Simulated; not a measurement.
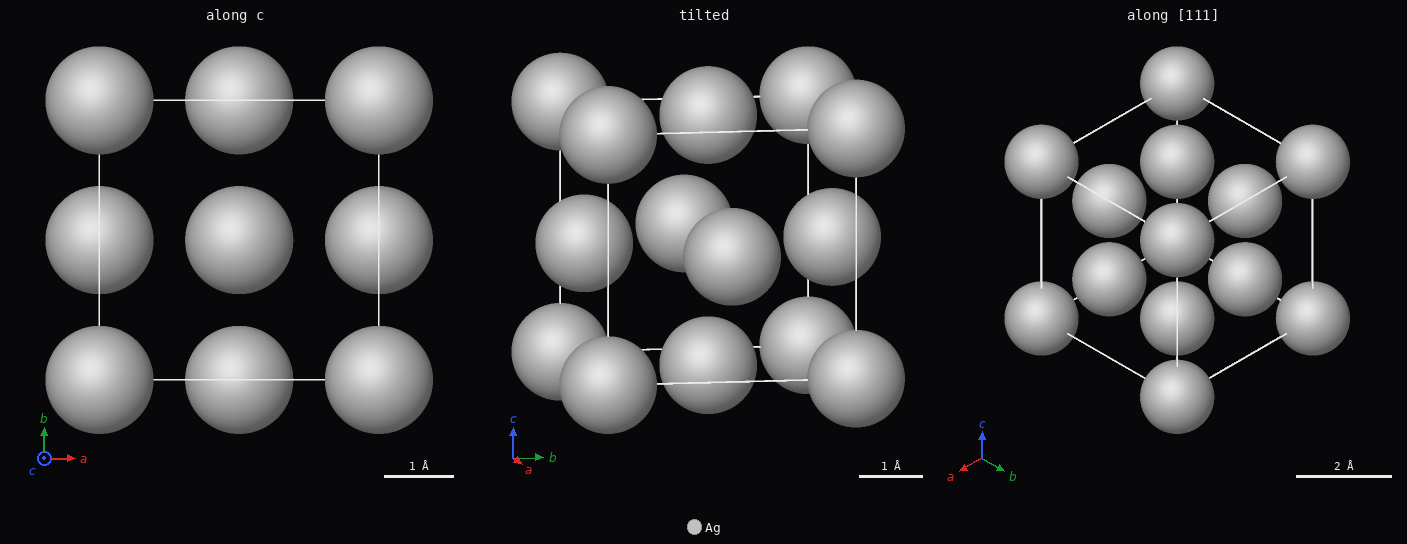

The crystal in a spheres-only representation, seen along the c axis, slightly off an axis and along [111]. The wireframe shows the conventional unit cell.

Q: What is the number of atoms per cell?

A: 4 (silver), counting shared atoms by their share.

Q: Lattice type?

A: Face-centred cubic.

Q: Space group?

A: Fm-3m (No. 225), with Ag on 4a.

Q: Name the structure type.

A: Face-centred cubic (Cu type).

It goes back to a structure as deposited in the Crystallography Open Database. Earlier steps of the study may have refined or changed the cell and positions. It was run through an electronic-structure code as a DFT input.

Run time: the PBEsol single point behind this took 27 s (wall time) on one thread of Arm Neoverse V2, with a peak memory of 0.94 GiB. The host was shared, and the program was a development build.
